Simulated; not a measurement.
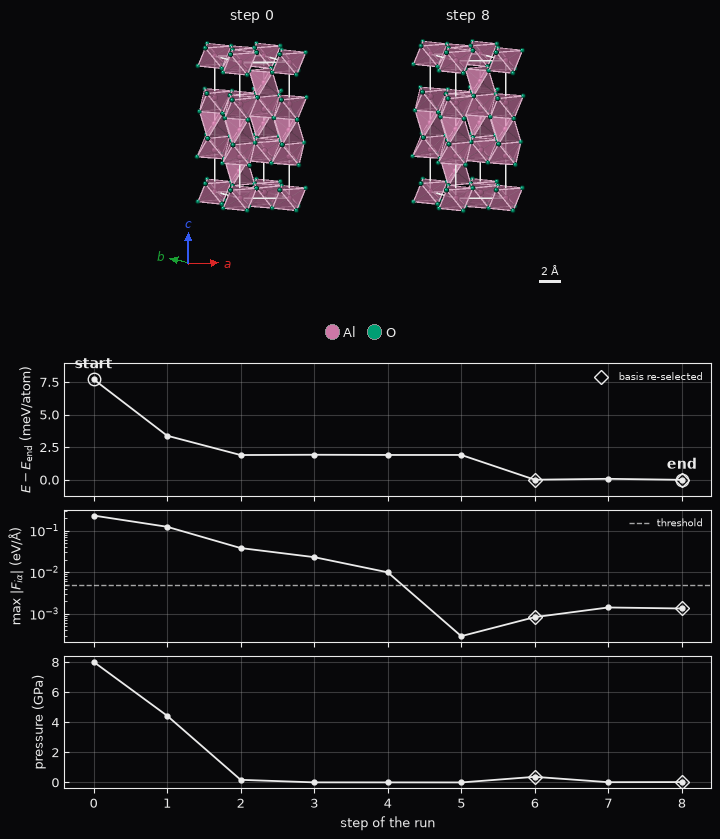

First and last geometry of a relaxation of a crystal of Al$_{2}$O$_{3}$ (built on the database structure type), with the history of the run. A polyhedral model of the conventional cell (3 times the calculation's cell), seen from a free direction. Lengths and directions refer to the drawn axes.

These are results of DFT, PBE, plane waves, PAW, not measurements. Set-up: plane-wave cutoff 420 eV; k-point mesh 6 × 6 × 6; occupations fermi dirac; smearing width 0.02 eV; no spin polarisation; cell and atoms relaxed; force threshold 0.005 eV/Å.

Read the history and describe the run.

It converged. Over 6 accepted moves (8 points after the start) the energy falls by 7.7 meV per atom. The largest force component goes from 0.23 to 0.0013 eV/Å. The pressure goes from 8.02 to 0.02 GPa. At 2 points the geometry stayed and the basis and grid were re-selected for the new cell (energy shift of 1.9 meV per atom at most each time). No atom moves by more than 0.005 Å relative to the cell. The volume changes by +3.6 %, with a = b 4.798 → 4.849 Å (+1.1 %), c 13.388 → 13.570 Å (+1.4 %). Near-neighbour distances that change, for instance: Al–O 2.000 → 2.024 Å, Al–O 1.917 → 1.940 Å, Al–O 1.828 → 1.847 Å. The space group stays R-3 (No. 148).

```tsv
step	E − E(0), meV/atom	largest force component, eV/Å	pressure, GPa	volume, Å³/atom	note
0	0.00	0.2306	8.02	8.896	
1	-4.33	0.1238	4.44	9.026	
2	-5.81	0.0381	0.17	9.190	
3	-5.79	0.0230	0.00	9.196	
4	-5.80	0.0099	0.00	9.194	
5	-5.80	0.0003	0.00	9.195	
6	-7.70	0.0008	0.37	9.195	same geometry, new basis
7	-7.63	0.0014	0.02	9.213	
8	-7.71	0.0013	0.02	9.213	same geometry, new basis
```

The PBE relaxation behind this (10 atoms in its input) took 17 s of wall time on 4 threads of Arm Neoverse V2, with a peak memory of 0.44 GiB. Launch command: `dft run input.yaml --threads 4 --pin off --max-ram 6451MiB --backend cpu --events-out ev --progress --plain --runs-dir out`. The host was shared, so the time is rough. The program was a development build.
